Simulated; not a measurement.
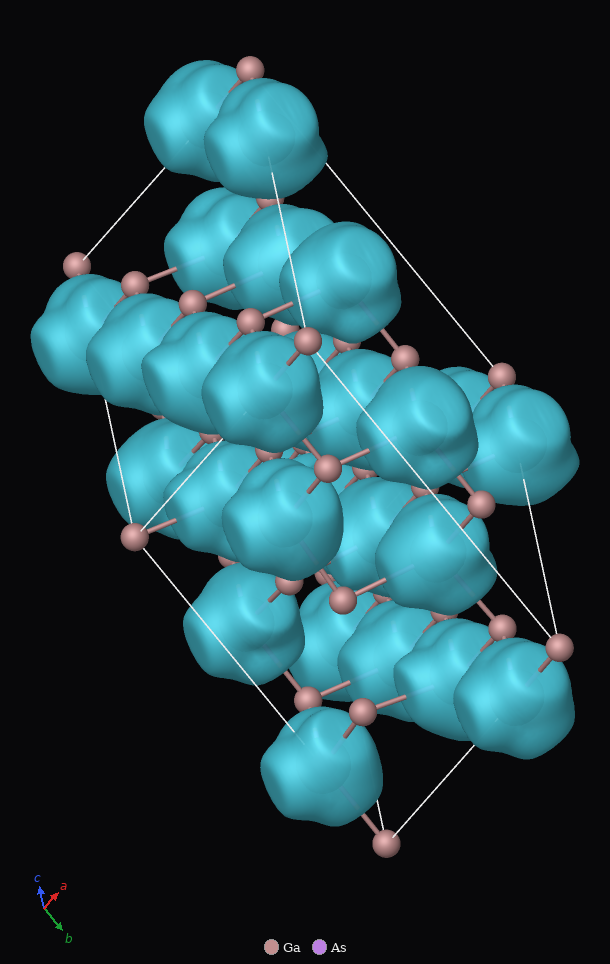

Figure. Ga₁₆As₁₅ (cell with a defect). Isosurface of the electron localisation function at 0.55 (cyan), seen at an oblique angle. Only the valence region is drawn (cores and ρ < 0.01 e/Å³ removed). Sticks mark near contacts.

Spin-polarised.

Level of theory: DFT PBEsol, scalar-relativistic, plane waves, PAW.

Core electrons are frozen (PAW), and the valence fields are smoothed inside the atomic spheres.

**Where are the electrons localised?**

At this value the surface marks out 15 regions on As in which the atom's valence shell and bonds are merged, counted in one cell of 31 atoms. Regions shared between cells count once.

Values along some short contacts:
Ga–As (2.44 Å): the ELF peaks at about 0.80 between the atoms. Ga–As (2.48 Å): the ELF peaks at about 0.75 between the atoms.

**Metal or insulator at this level of theory?**

It is gapless in this calculation (a metal or semimetal).

Cost: a run of the PBEsol relaxation behind this (31 atoms in its input) took 5.5 min of wall time on 8 threads of Arm Neoverse V2, with a peak memory of 6.4 GiB. The host was shared, so the time is rough. The program was a development build.
